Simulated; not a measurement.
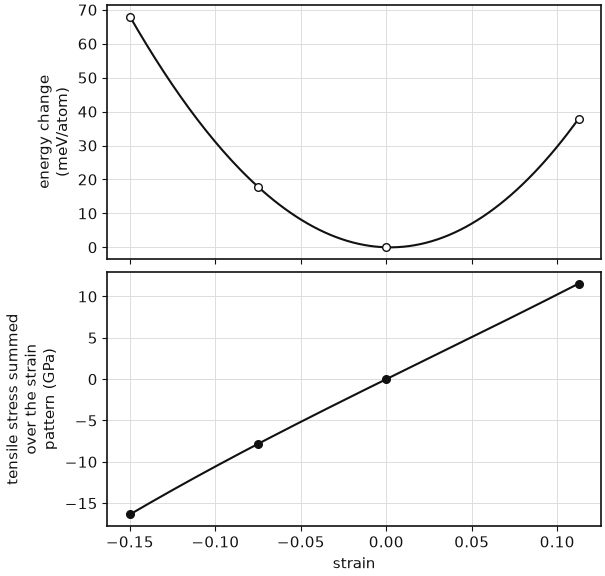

Calculation: homogeneous strain of a crystal along one Voigt pattern with engineering shear, fractional coordinates fixed, by plane-wave density functional theory with PAW datasets, free energies less that of the undisturbed cell; scalar-relativistic. Level: LDA, no spin polarisation.

wave cutoff 420 eV; k mesh 22×22×22; occupations Gaussian; smearing width 0.15 eV; k shift (0, 0, 0) (mesh steps); start as given; strain pattern (1, -1, 0, 0, 0, 0) (xx yy zz yz xz xy with engineering shear).

The given structure:
```yaml
crystal:
  lattice:
    - [0.00000, 1.80750, 1.80750]
    - [1.80750, 0.00000, 1.80750]
    - [1.80750, 1.80750, 0.00000]
  atoms:
    - { symbol: Cu, position: [0.00000, 0.00000, 0.00000] }
```

Figure. Energy change and tensile stress summed over the strain pattern against strain for Cu, space group Fm-3m (No. 225).

The energy rises on both sides of the starting structure, which is therefore the lowest of these points. The energy change is 68.02 meV/atom at strain −0.1500 and 37.88 meV/atom at 0.1125; the lowest computed point is at strain 0.0000 (0.00 meV/atom), and no other minimum shows among the points. The tensile stress summed over the strain pattern rises from −16.4 GPa at strain −0.1500 to 11.6 GPa at 0.1125, and changes sign near 0.00.

Keep in mind: reference crystal is not relaxed.

Run times: 4 of the runs behind this (LDA single point) took 3.5 to 18 s of wall time each, on one thread (processor not recorded). The program was a development build.
